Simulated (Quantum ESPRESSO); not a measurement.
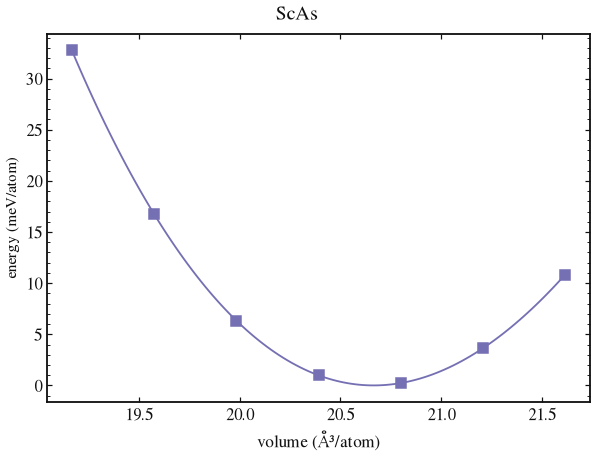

Plotted: energy against volume for ScAs, space group Fm-3m (No. 225).

Cell as given: a = 3.864 Å, b = 3.864 Å, c = 3.864 Å, α = 60.00°, β = 60.00°, γ = 60.00°; 2 atoms.

How it was computed, with Quantum ESPRESSO 7.5: plane-wave DFT, no spin polarisation; energies at scaled volumes of the given cell, shape and fractions fixed, counted from the fit's minimum, third-order Birch-Murnaghan fit. Level: PBE.

```tsv
setting	value
k mesh	8×8×8
occupations	Fermi–Dirac
smearing width	0.05 eV
potentials	SSSP 1.3 efficiency PBE
wave cutoff	816.3 eV
density cutoff	5987 eV
```

Tabulate the plotted points.

```
volume (Å³/atom)  energy (meV/atom)
           19.17              32.74
           19.58              16.76
           19.98               6.35
           20.39               0.99
           20.80               0.23
           21.21               3.63
           21.61              10.82
```

A run of the PBE equation of state behind this (2 atoms in its input) took 89 s of wall time on one thread of Intel Xeon 6975P-C (Granite Rapids). The command was `OMP_NUM_THREADS=1 pw.x -in pw.in > pw.out`. The host was shared, so the time is rough.
